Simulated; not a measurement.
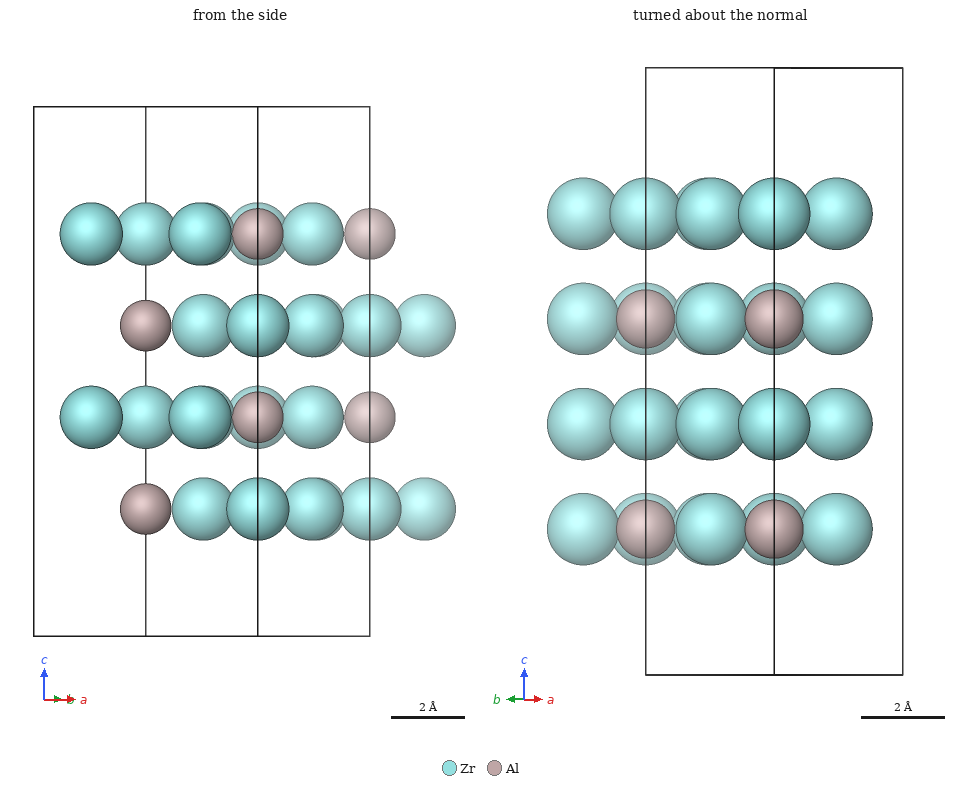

A spheres-only picture of a periodic slab, seen from the side and turned about the normal. The surface normal points up in side views; the box is the simulation cell. 1×2 cells are drawn in the plane, with atoms at the edges repeated.

The cell holds 12 Zr, 4 Al.

Question: Give the termination of both faces.

Answer: The top face ends in Al and Zr, the bottom face in Al and Zr. The two faces are alike.

Question: What is the thickness of the slab?

Answer: About 8 Å from the lowest to the highest atom, with about 7 Å of vacuum to the next image.

Question: What is the stacking of atomic planes, top to bottom?

Answer: Four planes: Zr3Al / Zr3Al / Zr3Al / Zr3Al.

Source of the structure: a structure listed in the Materials Project. The crystal was then opened or pressed together across a cut. The program was used for an electronic-structure calculation on it.

Run time: the PBE single point behind this (16 atoms in its input) needed 64 s on 2 threads of Arm Neoverse V1, with a peak memory of 1.5 GiB. The host was shared with other jobs. The program was a development build.
